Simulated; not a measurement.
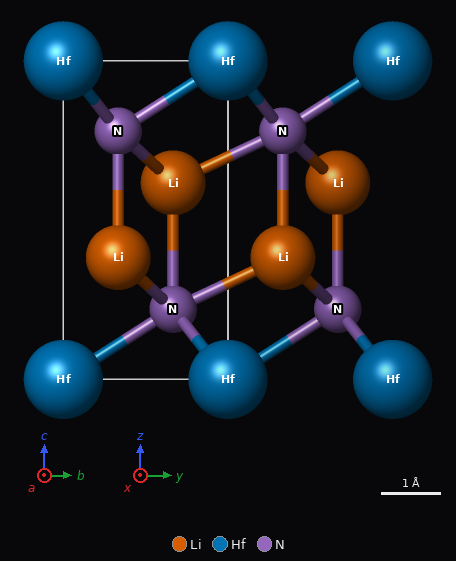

A crystal of Li$_{2}$HfN$_{2}$ (P-3m1): the cell is strained in shear in the yz plane, with the atoms kept at their fractional coordinates. x, y and z are the Cartesian axes of the input. The picture shows the reference cell. Style: ball-and-stick. Shown: the cell of the calculation, repeated 2 × 2 × 1 with one cell outlined, along the a axis.

Level of theory: DFT LDA, scalar-relativistic, plane waves, PAW. Settings: plane-wave cutoff 420 eV; k-point mesh 9 × 9 × 6; occupations gaussian; smearing width 0.05 eV; no spin polarisation. Energies (free energies at the smearing named) are counted from the cell as listed in its source, which wasn't relaxed.

Input
```yaml
crystal:
  lattice:
    - [3.2371209533, 0.0, 0.0]
    - [-1.6185604767, 2.8034289807, 0.0]
    - [0.0, 0.0, 5.42359518]
  atoms:
    - { symbol: Li, position: [0.6666666667, 0.3333333333, 0.38278857] }
    - { symbol: Li, position: [0.3333333333, 0.6666666667, 0.61721143] }
    - { symbol: Hf, position: [0.0, 0.0, 0.0] }
    - { symbol: "N", position: [0.6666666667, 0.3333333333, 0.77938486] }
    - { symbol: "N", position: [0.3333333333, 0.6666666667, 0.22061514] }
basis:
  ecutwfc: 420
kpoints:
  mp_grid: { grid: [9, 9, 6] }
hamiltonian:
  xc: lda
scf:
  occupations: { method: gaussian, width: 0.05 }
output:
  forces: true
  stress: true
  eigenvalues: true
```

### What energies does the calculation give (the strain: −0.040, −0.030, −0.020, −0.010, 0.000, 0.010, 0.020, 0.030, 0.035, 0.040)?

```
engineering shear strain  E − E(ref) (meV/atom)
                  −0.040                   7.39
                  −0.030                   4.13
                  −0.020                   1.82
                  −0.010                   0.45
                   0.000                   0.00
                   0.010                   0.44
                   0.020                   1.79
                   0.030                   4.03
                   0.035                   5.48
                   0.040                   7.15
```

Of the computed points the lowest is at the strain 0.00, 0.00 meV/atom. The end points stand at 7.39 meV/atom (−0.04) and 7.15 meV/atom (0.04). The unrelaxed reference is under a pressure of −6.2 GPa. The distortion takes the space group from P-3m1 to C2/m. At the strain −0.04 the cell of the drawing goes c 5.424 → 5.425 Å, α 90.0° → 92.0°.

The computed profile:

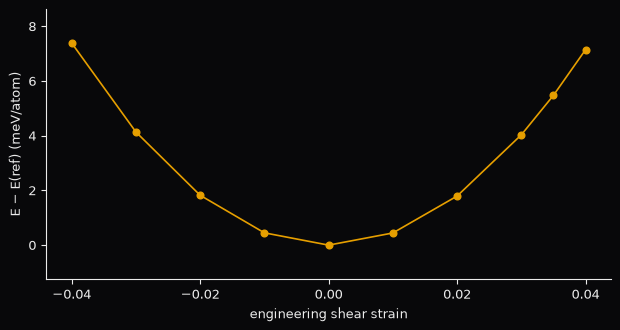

Time and hardware: 10 of the runs behind this (LDA single point; inputs of 5 atoms) needed 1.7 to 3.5 s of wall time each (median 3.4 s), on one thread (processor not recorded). The program was a development build.
